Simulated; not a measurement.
# Nudged elastic band of Al4Ga4P8O (part 2 of 3)

Continued. System: Al4Ga4P8O (defect cell, 17 atoms in the cell). Method: DFT PBE, scalar-relativistic, plane waves, PAW, no spin polarisation; cutoff 420 eV, 3×3×3 k-mesh, Gaussian smearing of 0.02 eV. The structure derives from a Materials Project entry. It belongs to a series of runs on one base structure; here: climbing-image band for the jump of O by 1.05 A.

Geometry of the input (Å; fractional positions):
```
3.8961  -3.8961  5.5020
-3.8961  -3.8961  -5.5020
3.8961  3.8961  -5.5020
Al 0.5032  -0.0052  0.0008
Al 0.0002  -0.0025  0.5017
Al 0.0441  0.4955  -0.0080
Al 0.4712  0.5055  0.4753
Ga 0.5240  0.4838  0.0090
Ga 0.0036  0.4995  0.5013
Ga -0.0075  0.0131  0.0016
Ga 0.4998  0.0081  0.4940
P  0.7535  0.1249  0.3743
P  0.2452  0.1109  0.8768
P  0.2299  0.6328  0.3515
P  0.7170  0.6456  0.8446
P  0.7455  0.1348  0.8696
P  0.2481  0.1328  0.3757
P  0.2948  0.6244  0.8731
P  0.7512  0.6227  0.3802
O  0.8968  0.6013  0.8394
```

## The program's output, continued
```
SCF iter   1: F=—  HF=-23900.425400 eV  |F-HF|=—  |Δ(HF+E_count)|=         —  Δρ=7.91e-3  dr2=1.80e-1  ethr=1.58e-4  ⟨swp⟩=5.8  Hψ=5280  notcnv=0
preconditioner: auto → Kerker (q_TF=auto, 2.267 Å⁻¹)  [metal: Δε(μ)=0.008 eV  Ē_g=12.050 eV  σ=0.020 eV  W_gap=0.23  n_scr=58 (ndim 8)  ℏωp=21.1 eV  f_vac=0.000  D(μ)=8.72/eV (n_scr^D=58)]
SCF iter   2: F=—  HF=-23900.399154 eV  |F-HF|=—  |Δ(HF+E_count)|=   2.62e-2  Δρ=4.10e-3  dr2=6.13e-2  ethr=1.58e-4  ⟨swp⟩=2.3  Hψ=2008  notcnv=0
SCF iter   3: F=—  HF=-23900.389202 eV  |F-HF|=—  |Δ(HF+E_count)|=   9.95e-3  Δρ=1.82e-3  dr2=1.36e-2  ethr=5.57e-5  ⟨swp⟩=3.7  Hψ=2254  notcnv=0
SCF iter   4: F=—  HF=-23900.386510 eV  |F-HF|=—  |Δ(HF+E_count)|=   2.69e-3  Δρ=4.86e-4  dr2=2.21e-3  ethr=1.24e-5  ⟨swp⟩=2.8  Hψ=2042  notcnv=0
SCF iter   5: F=—  HF=-23900.386338 eV  |F-HF|=—  |Δ(HF+E_count)|=   1.72e-4  Δρ=1.62e-4  dr2=2.08e-4  ethr=2.01e-6  ⟨swp⟩=2.1  Hψ=1386  notcnv=0
SCF iter   6: F=—  HF=-23900.386372 eV  |F-HF|=—  |Δ(HF+E_count)|=   3.41e-5  Δρ=1.07e-4  dr2=4.17e-5  ethr=1.89e-7  ⟨swp⟩=2.1  Hψ=1823  notcnv=0
SCF iter   7: F=—  HF=-23900.386303 eV  |F-HF|=—  |Δ(HF+E_count)|=   6.86e-5  Δρ=4.80e-5  dr2=1.13e-5  ethr=3.79e-8  ⟨swp⟩=2.0  Hψ=1777  notcnv=0
SCF iter   8: F=—  HF=-23900.386305 eV  |F-HF|=—  |Δ(HF+E_count)|=   1.87e-6  Δρ=1.46e-5  dr2=1.49e-6  ethr=1.03e-8  ⟨swp⟩=2.0  Hψ=1818  notcnv=0
SCF iter   9: F=—  HF=-23900.386305 eV  |F-HF|=—  |Δ(HF+E_count)|=   3.26e-7  Δρ=4.18e-6  dr2=1.65e-7  ethr=1.35e-9  ⟨swp⟩=2.1  Hψ=1467  notcnv=0
SCF iter  10: F=-23900.386305 eV  HF=-23900.386305 eV  |F-HF|=2.37e-8  |Δ(HF+E_count)|=   3.44e-8  Δρ=1.94e-6  dr2=2.56e-8  ethr=9.09e-11  ⟨swp⟩=5.0  Hψ=3525  notcnv=0
SCF 7 converged in 10 iterations: F = -23900.386305 eV  dr2 = 2.56e-8
  greatest PAW one-centre occupation: 0.995 electrons in one spin orbital (limit 2), on the Ga atom at site 4 (counted from 0), in its partial waves of l = 2
NEB image 3
iter 1 solved again at ethr=1.12e-4 eV; its pass at ethr=3.10e-3 eV (dr2=1.23e-1 eV) is discarded
SCF iter   1: F=—  HF=-23901.875526 eV  |F-HF|=—  |Δ(HF+E_count)|=         —  Δρ=7.33e-3  dr2=1.27e-1  ethr=1.12e-4  ⟨swp⟩=5.9  Hψ=5430  notcnv=0  defer=3
SCF iter   2: F=—  HF=-23901.857537 eV  |F-HF|=—  |Δ(HF+E_count)|=   1.80e-2  Δρ=3.69e-3  dr2=2.86e-2  ethr=1.12e-4  ⟨swp⟩=3.4  Hψ=2176  notcnv=0  defer=1
SCF iter   3: F=—  HF=-23901.856344 eV  |F-HF|=—  |Δ(HF+E_count)|=   1.19e-3  Δρ=1.66e-3  dr2=7.16e-3  ethr=2.60e-5  ⟨swp⟩=4.0  Hψ=2230  notcnv=0  defer=1
SCF iter   4: F=—  HF=-23901.855121 eV  |F-HF|=—  |Δ(HF+E_count)|=   1.22e-3  Δρ=3.25e-4  dr2=3.54e-4  ethr=6.51e-6  ⟨swp⟩=3.0  Hψ=2020  notcnv=0  defer=1
SCF iter   5: F=—  HF=-23901.855187 eV  |F-HF|=—  |Δ(HF+E_count)|=   6.56e-5  Δρ=9.71e-5  dr2=3.21e-5  ethr=3.22e-7  ⟨swp⟩=2.6  Hψ=1825  notcnv=0
SCF iter   6: F=—  HF=-23901.855153 eV  |F-HF|=—  |Δ(HF+E_count)|=   3.40e-5  Δρ=4.08e-5  dr2=5.02e-6  ethr=2.92e-8  ⟨swp⟩=2.7  Hψ=1768  notcnv=0
SCF iter   7: F=—  HF=-23901.855151 eV  |F-HF|=—  |Δ(HF+E_count)|=   1.51e-6  Δρ=1.54e-5  dr2=7.17e-7  ethr=4.57e-9  ⟨swp⟩=2.0  Hψ=1790  notcnv=0
SCF iter   8: F=-23901.855152 eV  HF=-23901.855152 eV  |F-HF|=6.61e-8  |Δ(HF+E_count)|=   3.58e-7  Δρ=3.59e-6  dr2=5.23e-8  ethr=9.09e-11  ⟨swp⟩=4.0  Hψ=4132  notcnv=0
SCF 8 converged in 8 iterations: F = -23901.855152 eV  dr2 = 5.23e-8
NEB iter   2: max|band force component| = 8.282e0 eV/Å  barrier→ = 2.0958 eV  barrier← = 2.0958 eV  Δτ_max = 0.2000 Å  (26 SCF iters)
[... from here on the SCF iterations and repeated set-up lines of each step are left out, up to the last step ...]
NEB image 1
SCF 9 converged in 8 iterations: F = -23902.265690 eV  dr2 = 6.21e-8
NEB image 2
SCF 10 converged in 9 iterations: F = -23901.511027 eV  dr2 = 1.66e-8
NEB image 3
SCF 11 converged in 8 iterations: F = -23902.265690 eV  dr2 = 6.22e-8
NEB iter   3: max|band force component| = 3.587e0 eV/Å  barrier→ = 0.9710 eV  barrier← = 0.9710 eV  Δτ_max = 0.1649 Å  (25 SCF iters)
NEB image 1
SCF 12 converged in 8 iterations: F = -23902.394940 eV  dr2 = 7.02e-8
NEB image 2
SCF 13 converged in 9 iterations: F = -23901.780632 eV  dr2 = 8.02e-9
NEB image 3
SCF 14 converged in 8 iterations: F = -23902.394941 eV  dr2 = 7.06e-8
NEB iter   4: max|band force component| = 1.443e0 eV/Å  barrier→ = 0.7014 eV  barrier← = 0.7014 eV  Δτ_max = 0.0474 Å  (25 SCF iters)
NEB image 1
SCF 15 converged in 7 iterations: F = -23902.417226 eV  dr2 = 4.62e-8
NEB image 2
SCF 16 converged in 8 iterations: F = -23901.826335 eV  dr2 = 1.52e-8
NEB image 3
SCF 17 converged in 7 iterations: F = -23902.417225 eV  dr2 = 4.61e-8
NEB iter   5: max|band force component| = 4.775e-1 eV/Å  barrier→ = 0.6557 eV  barrier← = 0.6557 eV  CI = image 2  Δτ_max = 0.0516 Å  (22 SCF iters)
NEB image 1
SCF 18 converged in 7 iterations: F = -23902.422608 eV  dr2 = 3.80e-8
NEB image 2
SCF 19 converged in 8 iterations: F = -23901.838285 eV  dr2 = 6.77e-9
NEB image 3
SCF 20 converged in 7 iterations: F = -23902.422608 eV  dr2 = 3.72e-8
NEB iter   6: max|band force component| = 1.321e-1 eV/Å  barrier→ = 0.6438 eV  barrier← = 0.6438 eV  CI = image 2  Δτ_max = 0.1359 Å  (22 SCF iters)
NEB image 1
SCF 21 converged in 9 iterations: F = -23902.443552 eV  dr2 = 7.45e-9
NEB image 2
SCF 22 converged in 6 iterations: F = -23901.840057 eV  dr2 = 3.04e-8
NEB image 3
SCF 23 converged in 8 iterations: F = -23902.443554 eV  dr2 = 9.61e-8
NEB iter   7: max|band force component| = 2.462e-1 eV/Å  barrier→ = 0.6420 eV  barrier← = 0.6420 eV  CI = image 2  Δτ_max = 0.0578 Å  (23 SCF iters)
NEB image 1
SCF 24 converged in 8 iterations: F = -23902.455482 eV  dr2 = 9.96e-9
NEB image 2
SCF 25 converged in 6 iterations: F = -23901.840674 eV  dr2 = 3.04e-8
NEB image 3
SCF 26 converged in 8 iterations: F = -23902.455485 eV  dr2 = 9.87e-9
NEB iter   8: max|band force component| = 1.763e-1 eV/Å  barrier→ = 0.6414 eV  barrier← = 0.6414 eV  CI = image 2  Δτ_max = 0.0230 Å  (22 SCF iters)
NEB image 1
iter 1 solved again at ethr=2.57e-6 eV; its pass at ethr=3.10e-3 eV (dr2=2.82e-3 eV) is discarded
SCF iter   1: F=—  HF=-23902.461194 eV  |F-HF|=—  |Δ(HF+E_count)|=         —  Δρ=1.34e-3  dr2=2.99e-3  ethr=2.57e-6  ⟨swp⟩=5.4  Hψ=4780  notcnv=0  defer=4
preconditioner: auto → Resta (q_TF=auto, 2.267 Å⁻¹)  ε∞=4.0  [insulator: Δε(μ)=1.201 eV  Ē_g=12.320 eV  σ=0.020 eV  W_gap=1.00  n_scr=58 (ndim 8)  ℏωp=21.3 eV  f_vac=0.000  D(μ)=0.00/eV (n_scr^D=0)  ε∞_Penn≈4.0]
SCF iter   2: F=—  HF=-23902.460848 eV  |F-HF|=—  |Δ(HF+E_count)|=   3.47e-4  Δρ=6.79e-4  dr2=6.69e-4  ethr=2.57e-6  ⟨swp⟩=2.4  Hψ=1432  notcnv=0
SCF iter   3: F=—  HF=-23902.460837 eV  |F-HF|=—  |Δ(HF+E_count)|=   1.04e-5  Δρ=1.11e-4  dr2=3.18e-5  ethr=6.08e-7  ⟨swp⟩=2.1  Hψ=1673  notcnv=0
SCF iter   4: F=—  HF=-23902.460835 eV  |F-HF|=—  |Δ(HF+E_count)|=   2.76e-6  Δρ=5.12e-5  dr2=7.50e-6  ethr=2.90e-8  ⟨swp⟩=2.1  Hψ=1907  notcnv=0
SCF iter   5: F=—  HF=-23902.460831 eV  |F-HF|=—  |Δ(HF+E_count)|=   3.33e-6  Δρ=1.63e-5  dr2=5.50e-7  ethr=6.82e-9  ⟨swp⟩=2.4  Hψ=1812  notcnv=0
SCF iter   6: F=—  HF=-23902.460832 eV  |F-HF|=—  |Δ(HF+E_count)|=   2.86e-7  Δρ=6.29e-6  dr2=1.21e-7  ethr=9.09e-11  ⟨swp⟩=6.0  Hψ=3972  notcnv=0
SCF iter   7: F=-23902.460832 eV  HF=-23902.460832 eV  |F-HF|=1.88e-9  |Δ(HF+E_count)|=   1.34e-8  Δρ=2.40e-6  dr2=1.76e-8  ethr=9.09e-11  ⟨swp⟩=5.0  Hψ=3646  notcnv=0
SCF 27 converged in 7 iterations: F = -23902.460832 eV  dr2 = 1.76e-8
NEB image 2
iter 1 solved again at ethr=1.65e-7 eV; its pass at ethr=3.10e-3 eV (dr2=1.81e-4 eV) is discarded
SCF iter   1: F=—  HF=-23901.840906 eV  |F-HF|=—  |Δ(HF+E_count)|=         —  Δρ=3.43e-4  dr2=1.97e-4  ethr=1.65e-7  ⟨swp⟩=3.0  Hψ=4056  notcnv=0
preconditioner: auto → Resta (q_TF=auto, 2.267 Å⁻¹)  ε∞=4.0  [insulator: Δε(μ)=0.567 eV  Ē_g=12.321 eV  σ=0.020 eV  W_gap=1.00  n_scr=58 (ndim 8)  ℏωp=21.3 eV  f_vac=0.000  D(μ)=0.00/eV (n_scr^D=0)  ε∞_Penn≈4.0]
SCF iter   2: F=—  HF=-23901.840874 eV  |F-HF|=—  |Δ(HF+E_count)|=   3.18e-5  Δρ=1.71e-4  dr2=4.38e-5  ethr=1.65e-7  ⟨swp⟩=2.0  Hψ=1812  notcnv=0
SCF iter   3: F=—  HF=-23901.840795 eV  |F-HF|=—  |Δ(HF+E_count)|=   7.96e-5  Δρ=7.65e-5  dr2=1.50e-5  ethr=3.98e-8  ⟨swp⟩=2.1  Hψ=1797  notcnv=0
SCF iter   4: F=—  HF=-23901.840792 eV  |F-HF|=—  |Δ(HF+E_count)|=   2.54e-6  Δρ=1.37e-5  dr2=5.49e-7  ethr=1.36e-8  ⟨swp⟩=2.6  Hψ=1803  notcnv=0
SCF iter   5: F=-23901.840792 eV  HF=-23901.840792 eV  |F-HF|=6.19e-9  |Δ(HF+E_count)|=   4.07e-8  Δρ=3.59e-6  dr2=3.81e-8  ethr=9.09e-11  ⟨swp⟩=5.9  Hψ=3669  notcnv=0
SCF 28 converged in 5 iterations: F = -23901.840792 eV  dr2 = 3.81e-8
NEB image 3
iter 1 solved again at ethr=2.57e-6 eV; its pass at ethr=3.10e-3 eV (dr2=2.83e-3 eV) is discarded
SCF iter   1: F=—  HF=-23902.461200 eV  |F-HF|=—  |Δ(HF+E_count)|=         —  Δρ=1.34e-3  dr2=2.99e-3  ethr=2.57e-6  ⟨swp⟩=5.4  Hψ=4779  notcnv=0  defer=4
SCF iter   2: F=—  HF=-23902.460854 eV  |F-HF|=—  |Δ(HF+E_count)|=   3.46e-4  Δρ=6.79e-4  dr2=6.69e-4  ethr=2.57e-6  ⟨swp⟩=2.4  Hψ=1417  notcnv=0
SCF iter   3: F=—  HF=-23902.460849 eV  |F-HF|=—  |Δ(HF+E_count)|=   5.12e-6  Δρ=1.11e-4  dr2=3.19e-5  ethr=6.08e-7  ⟨swp⟩=2.1  Hψ=1666  notcnv=0
SCF iter   4: F=—  HF=-23902.460841 eV  |F-HF|=—  |Δ(HF+E_count)|=   8.27e-6  Δρ=5.12e-5  dr2=7.47e-6  ethr=2.90e-8  ⟨swp⟩=2.1  Hψ=1903  notcnv=0
SCF iter   5: F=—  HF=-23902.460837 eV  |F-HF|=—  |Δ(HF+E_count)|=   3.37e-6  Δρ=1.62e-5  dr2=5.45e-7  ethr=6.79e-9  ⟨swp⟩=2.5  Hψ=1830  notcnv=0
SCF iter   6: F=—  HF=-23902.460838 eV  |F-HF|=—  |Δ(HF+E_count)|=   2.94e-7  Δρ=6.24e-6  dr2=1.18e-7  ethr=9.09e-11  ⟨swp⟩=6.0  Hψ=3908  notcnv=0
SCF iter   7: F=-23902.460838 eV  HF=-23902.460838 eV  |F-HF|=2.26e-9  |Δ(HF+E_count)|=   1.34e-8  Δρ=2.41e-6  dr2=1.77e-8  ethr=9.09e-11  ⟨swp⟩=5.0  Hψ=3632  notcnv=0
SCF 29 converged in 7 iterations: F = -23902.460838 eV  dr2 = 1.77e-8
NEB image 1
NSCF: frozen V_eff on 14 k-points
NEB image 3
NSCF: frozen V_eff on 14 k-points
NEB image 2
NSCF: frozen V_eff on 14 k-points
the band table was solved once a step of the walk had ended and its energy, with any forces and stress, was formed, with the checks that follow a solve (4743 applications of the Hamiltonian). They found nothing against the state; the energy, forces and stress were not computed again (output.eigenvalues in the input reference)
NEB iter   9: max|band force component| = 3.762e-2 eV/Å  barrier→ = 0.6413 eV  barrier← = 0.6413 eV  CI = image 2  Δτ_max = 0.0000 Å  (19 SCF iters)
```

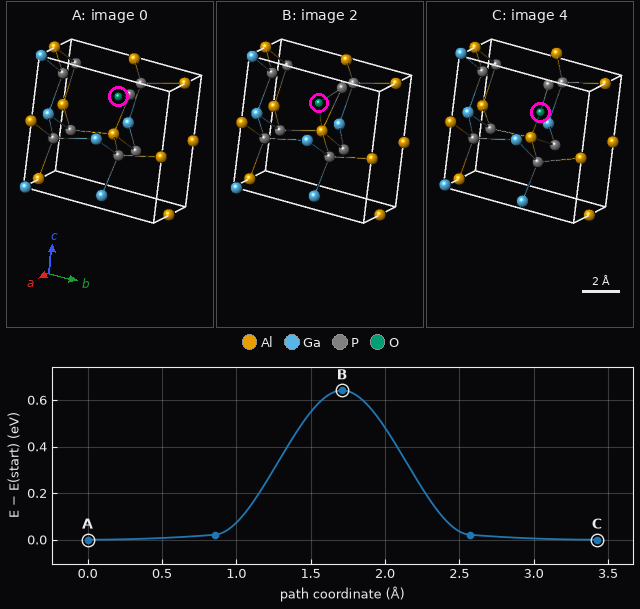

*Images of the last band (counted from 0; ball-and-stick, simulation cell, seen slightly off an axis), with the moving atom and its periodic copies ringed, above the energy along the path; the line is a cubic interpolation that uses the forces.*

The highest image is number 2, 0.641 eV above the start and 0.641 eV above the end (the climbing image); start and end have the same energy. The path is 3.43 Å long, and O17 moves most (1.05 Å). The band converged in 9 iterations.

```
SCF converged after 5 iterations
Free energy (F): -23901.840792 eV
Harris-Foulkes:  -23901.840792 eV  (|F-HF|=6.19e-9)
Internal energy: -23901.840792 eV  (E = F + TS)
E sigma→0 (E₀):  -23901.840792 eV
Fermi energy:    6.722704 eV
--- Per-component energies (eV) ---
  E_band       = -275.944665
  E_kinetic    = 1297.551084
  E_local      = -10726.645624  (includes V_loc(G=0)·N_el)
  E_nonlocal   = 2060.813422
  E_hartree    = 4890.188188
  E_xc         = -1002.060218
  E_vxc        = -929.304255  (∫ρ·V_xc dr)
  E_paw        = -14539.923703  (= ΣΔE_a)
  E_vpaw       = -1758.734725  (= ΣTr[D̂ρ^β])
  E_aug_tail   = 0.002068  (compensation charges beyond the density's cutoff)
  E_ewald      = -5881.766009
  E_smearing   = -0.000000  (= −TS)
  E_closure    = 0.000000  (closes the sum)
  Σ components = -23901.840792   (vs F -23901.840792, Δ=0.00e0)
--- Forces (eV/Å), atoms counted from 1 ---
  atom   1  Al     0.00253743     0.00043343    -0.00030441
  atom   2  Al    -0.00253743     0.00043352    -0.00030330
  atom   3  Al    -0.00258275    -0.00070118    -0.00372827
  atom   4  Al     0.00260431    -0.00070097    -0.00372804
  atom   5  Ga    -0.00000041     0.00874940    -0.00416423
  atom   6  Ga    -0.00000055    -0.00572762     0.00182868
  atom   7  Ga    -0.00000064    -0.00622934    -0.00453543
  atom   8  Ga    -0.00000057     0.00515664     0.00131764
  atom   9  P      0.00000028     0.00098853     0.00387215
  atom  10  P     -0.00000053    -0.00250654    -0.00590789
  atom  11  P      0.00000011     0.00299264    -0.00229701
  atom  12  P     -0.00000520     0.00328466     0.00047578
  atom  13  P      0.00424715    -0.00247525     0.00153911
  atom  14  P     -0.00424465    -0.00247543     0.00153549
  atom  15  P      0.00375531     0.00229608     0.00099125
  atom  16  P     -0.00375209     0.00229707     0.00098625
  atom  17  O     -0.00001975    -0.00579559     0.01237044
  max |Σ_I F_I| component: 5.18e-5 eV/Å
--- Band table (eV; the first three rows and the last of 14) ---
  k-point 0: bands = ["-14.4553", "-8.4411", "-8.4096", "-8.3796", "-8.3667", "-8.3572", "-8.3368", "-8.2920", "-8.2893", "-8.2758", "-8.2746", "-8.2724", "-8.2573", "-8.2391", "-8.2347", "-8.2199", "-8.2021", "-8.1656", "-8.1647", "-8.1542", "-8.1518", "-5.7099", "-4.3049", "-4.1954", "-3.9895", "-3.8782", "-3.5356", "-3.2768", "-3.2422", "-1.6082", "-0.8072", "-0.3116", "-0.2676", "-0.0161", "0.3852", "0.7154", "1.4649", "1.8359", "1.9410", "3.6571", "3.6933", "3.7137", "3.9854", "3.9870", "4.1824", "4.9692", "5.0145", "5.0294", "5.0999", "5.1109", "5.1532", "5.5219", "5.7319", "5.9063", "6.1309", "7.3937", "7.5398", "7.6669", "7.7590", "7.7673", "8.0728", "8.4706", "8.5466", "8.5747", "9.0782", "9.3506", "9.6558", "10.1784", "10.3743", "10.4587", "10.5057", "10.6031"]
  k-point 1: bands = ["-14.4550", "-8.4398", "-8.4096", "-8.3786", "-8.3635", "-8.3557", "-8.3360", "-8.2894", "-8.2866", "-8.2755", "-8.2747", "-8.2723", "-8.2617", "-8.2417", "-8.2362", "-8.2212", "-8.2044", "-8.1659", "-8.1653", "-8.1544", "-8.1519", "-5.4637", "-4.7313", "-4.0766", "-4.0454", "-3.8036", "-3.6163", "-3.6075", "-3.3229", "-1.5042", "-0.3565", "-0.1538", "0.0921", "0.4238", "0.7100", "1.1058", "1.5512", "1.6114", "2.4005", "3.1863", "3.2066", "3.3836", "3.6841", "3.8840", "3.9254", "3.9644", "4.2400", "4.2859", "4.6734", "4.8089", "4.8176", "5.2700", "5.3982", "5.6786", "5.7250", "7.8929", "8.1390", "8.2163", "8.3969", "8.7668", "8.9032", "9.0938", "9.2072", "9.6479", "9.7056", "10.0586", "10.2352", "10.6374", "10.6907", "10.8192", "10.8274", "10.9897"]
```

Timing: a run of the PBE path search behind this (17 atoms in its input) took 7.3 min (wall time) on 4 threads of AMD EPYC 7R43 (Zen 3), with a peak memory of 2 GiB. Launch command: `dft run input.yaml --threads 4 --pin off --max-ram 8192MiB --backend cpu --events-out ev --progress --plain --runs-dir out`. The host was shared, so the time is rough. The program was a development build.
